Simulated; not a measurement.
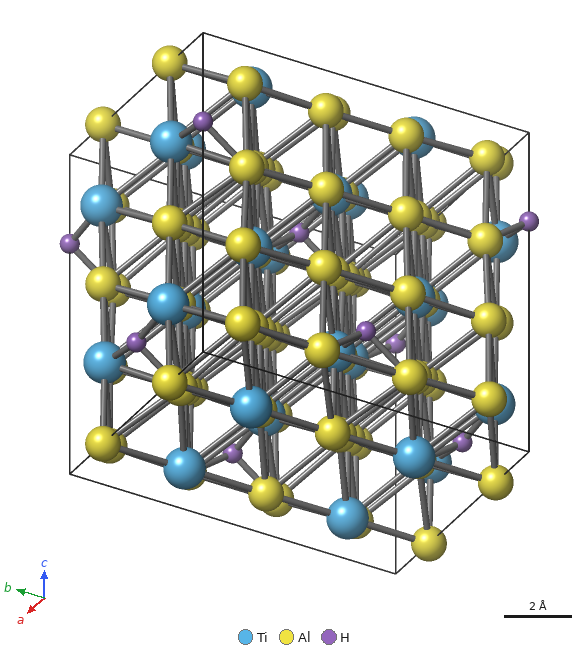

A ball-and-stick rendering, viewed from a general direction. Thin lines show the conventional unit cell, with boundary atoms drawn in all their periodic places. Cell: a = 7.959 Å, b = 11.256 Å, c = 11.256 Å, α = 90.00°, β = 90.00°, γ = 90.00°.

What structure is drawn here?

The stoichiometry is Ti$_{4}$Al$_{12}$H. The symmetry is that of Fmm2 (No. 42), on a face-centred orthorhombic lattice. Counting shared atoms by their share gives 16 Ti, 48 Al, 4 H, or 68 atoms. Each H has two Ti and two Al (about 1.9 Å to Ti, 1.9 Å to Al). Ti takes two kinds of site: 8d with twelve Al and one H (about 2.8 to 2.9 Å to Al, 1.9 Å to H); 8b with twelve Al in a cuboctahedral arrangement at about 2.7 to 2.8 Å. Numbers of contacts at bonding distance: Al 12 to 13 (mean 12.2). The bonds build a three-dimensional framework.

The cell started as a structure listed in the Materials Project, repeated into a supercell with a point defect put in. Later steps of the study changed the cell or its atoms. The atoms were relaxed in a fixed cell with the program, DFT PBE, scalar-relativistic, plane waves, PAW.

The PBE relaxation behind this (17 atoms in its input) needed 2.4 min of wall time on 4 threads of Intel Xeon at 2.5 GHz (Skylake/Cascade Lake), with a peak memory of 0.95 GiB. Command: `dft run input.yaml --threads 4 --pin off --max-ram 10240MiB --backend cpu --events-out ev --progress --plain --runs-dir out`. The host was shared, so the time is rough. The program was a development build.
